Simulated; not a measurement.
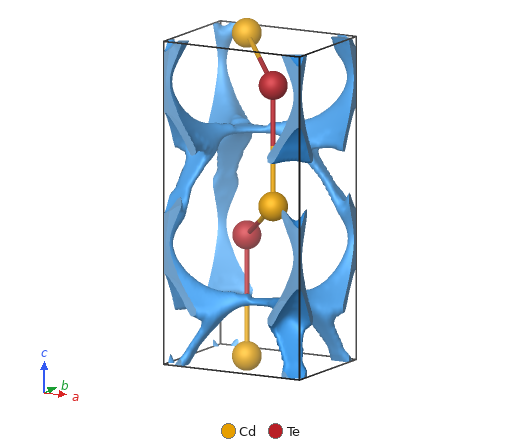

Bond-valence mismatch map for Ag+ in CdTe in space group P6_3mc: the blue surface encloses the points where |V − 1| < 0.15 v.u. (1×1×1 cells, view slightly off an axis). Pale faces close the region where the drawn box cuts it.

At each point the valence sum V of an Ag+ ion is computed from the anions within 5 Å (s = exp((R0 − d)/b), R0 fitted to published crystal structures with b = 0.37 Å; R0: Ag+–Te 2.313 Å). Points too close to the other cations are excluded (2.2 Å from Cd). Ag+ is a guest here, not part of the formula. This is an empirical screen for pathways, not an energy calculation.

The cell is taken from the end point of a relaxation with the program, DFT PBE, scalar-relativistic, plane waves, PAW.

```
Cd Te
1.0
     4.67555    0.00000    0.00000
    -2.33777    4.04914    0.00000
     0.00000    0.00000    7.66796
Cd Te
2 2
Direct
  0.33333 0.66667 0.00025
  0.66667 0.33333 0.50025
  0.33333 0.66667 0.37475
  0.66667 0.33333 0.87475
```

How are the low-mismatch regions connected?

Answer. The regions form a three-dimensional network.

At which mismatch do paths open?

Answer. From a mismatch of about 0.05 v.u. the regions form a three-dimensional network. These are grid estimates, good to about 0.1 v.u.

Time and hardware: a run of the PBE cell relaxation behind this (4 atoms in its input) took 25 s (wall time) on 4 threads of Arm Neoverse V2, with a peak memory of 0.61 GiB. Command: `dft run input.yaml --threads 4 --pin off --max-ram 9216MiB --backend cpu --events-out ev --progress --plain --runs-dir out`. The host was shared, so the time is rough. The program was a development build.
